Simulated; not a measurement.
# ZrO2: the cost of one run

Computed with an electronic-structure code (DFT PBEsol, scalar-relativistic, plane waves, PAW, unless a step's input says otherwise).

The COD entry's cell or inner coordinates are ideal or old and differ from later refinements, so a difference from it is no clean test against experiment.

1 further run of the same task is left out (set aside as unsound or not needed).

### 1 The starting structure

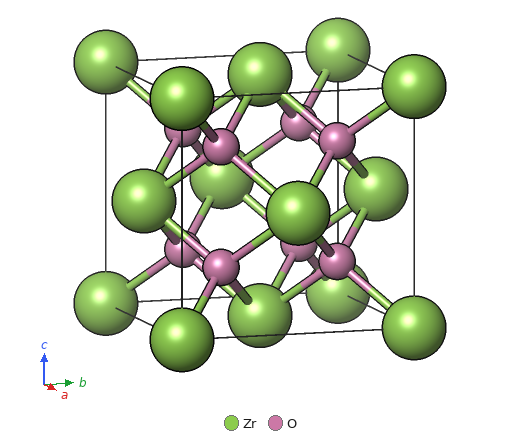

The starting structure, seen slightly off an axis (zirconium green, oxygen pink). Atoms on the faces are drawn again on the opposite ones. The cell drawn here is the conventional one.

Coordinates:

```xyz
3
Lattice="0.0000 2.5320 2.5320 2.5320 0.0000 2.5320 2.5320 2.5320 0.0000" Properties=species:S:1:pos:R:3 pbc="T T T"
Zr    0.0000    0.0000    0.0000
O     1.2660    1.2660    1.2660
O     3.7980    3.7980    3.7980
```

It is the result of an earlier relaxation at this level (volume 10.82 Å³/atom; gap on the mesh: 3.33 eV).

### 2 Relaxing at 1 GPa

What is minimised here is the enthalpy; the energy can go up as the cell is squeezed.

File input.yaml:

```yaml
crystal:
  lattice:
    - [0.0, 2.5320190108, 2.5320190108]
    - [2.5320190108, 0.0, 2.5320190108]
    - [2.5320190108, 2.5320190108, 0.0]
  atoms:
    - { symbol: Zr, position: [0.0, 0.0, 0.0] }
    - { symbol: O, position: [0.25, 0.25, 0.25] }
    - { symbol: O, position: [0.75, 0.75, 0.75] }
basis:
  ecutwfc: 420
kpoints:
  mp_grid: { grid: [8, 8, 8] }
hamiltonian:
  xc: pbesol
scf:
  occupations: { method: fixed }
output:
  forces: true
  stress: true
  eigenvalues: true
relax:
  adjacent_minimum: "off"
  f_tol: 0.001
  max_steps: 60
  cell: { stress_tol: 0.02, p_target: 1.0 }
```

Launch:

```bash
$ dft run input.yaml --threads 1 --pin off --max-ram 3072MiB --backend cpu --events-out ev --progress --plain --runs-dir out
```

Q: Estimate wall time and peak memory on 1 thread of AMD EPYC (Zen 3), shared host.

About 13 s, with a peak of 0.32 GiB.
